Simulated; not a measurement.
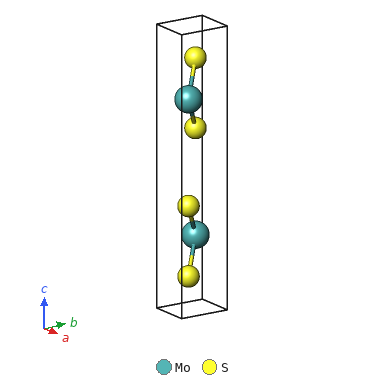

System: MoS₂, space group P6_3/mmc (No. 194). The picture shows the cell.

The given structure:
```yaml
crystal:
  lattice:
    - [3.14143, 0.00000, 0.00000]
    - [-1.57072, 2.72056, 0.00000]
    - [0.00000, 0.00000, 12.57882]
  atoms:
    - { symbol: Mo, position: [0.33333, 0.66667, 0.25000] }
    - { symbol: Mo, position: [0.66667, 0.33333, 0.75000] }
    - { symbol: S, position: [0.33333, 0.66667, 0.62605] }
    - { symbol: S, position: [0.66667, 0.33333, 0.12605] }
    - { symbol: S, position: [0.33333, 0.66667, 0.87395] }
    - { symbol: S, position: [0.66667, 0.33333, 0.37395] }
```

How it was computed, with an electronic-structure code: deformation of a crystal at fixed volume, lengths along the axis scaled against those across it, fractional coordinates fixed, by plane-wave density functional theory with PAW datasets, free energies less that of the undisturbed cell, pressure positive in compression; scalar-relativistic. Level: PBEsol, no spin polarisation.

- wave cutoff: 420 eV
- k mesh: 12×12×4
- occupations: Gaussian
- smearing width: 0.05 eV
- k shift: (0, 0, 0) (mesh steps)
- start: relaxed
- path: axial
- axis direction: (0, 0, 1) (Cartesian unit vector)

Describe the result: the energy change, pressure and gap on the k mesh against relative axial ratio. The relative axial ratio takes the values 0.80, 0.85, 0.92, 0.96, 1.00, 1.05, 1.10, 1.20, 1.30.

The energy change is 292 meV/atom at relative axial ratio 0.80 and 477 meV/atom at 1.30; the lowest computed point is at relative axial ratio 1.00 (0 meV/atom). The pressure goes from 2.361 GPa at relative axial ratio 0.80 to −0.224 GPa at 1.30, not monotonically, with a low of −0.854 GPa at 1.20, and changes sign near 1.00. The gap on the k mesh is zero at relative axial ratio 0.80 and 0.85 and open elsewhere, at most 1.180 eV at 1.05.

| axial ratio relative to the start | energy change (meV/atom) | pressure (GPa) | gap on the k mesh (eV) |
| --- | --- | --- | --- |
| 0.80 | 292 | 2.361 | 0.000 |
| 0.85 | 163 | 1.823 | 0.000 |
| 0.92 | 45 | 0.949 | 0.111 |
| 0.96 | 11 | 0.434 | 0.653 |
| 1.00 | 0 | −0.005 | 0.980 |
| 1.05 | 16 | −0.441 | 1.180 |
| 1.10 | 61 | −0.741 | 1.100 |
| 1.20 | 227 | −0.854 | 0.781 |
| 1.30 | 477 | −0.224 | 0.080 |

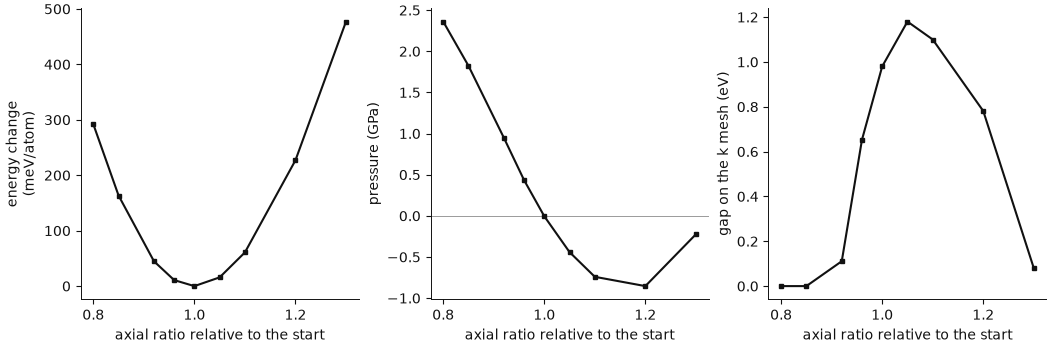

Note: gap closes along the scan on a mesh chosen for the insulator; the atomic fractions, and in a volume scan the shape, are frozen while scaling, which makes layered, chain and framework solids too stiff.

Run times: 9 of the runs behind this (PBEsol single point; inputs of 6 atoms) took 6.4 to 12 s of wall time each (median 7.1 s), on one thread of Intel Xeon Platinum 8488C (Sapphire Rapids). Launch command: `dft run input.yaml --threads 1 --pin off --max-ram 2560MiB --backend cpu --events-out ev --progress --plain --runs-dir out`. The hosts were shared, and the program was a development build.
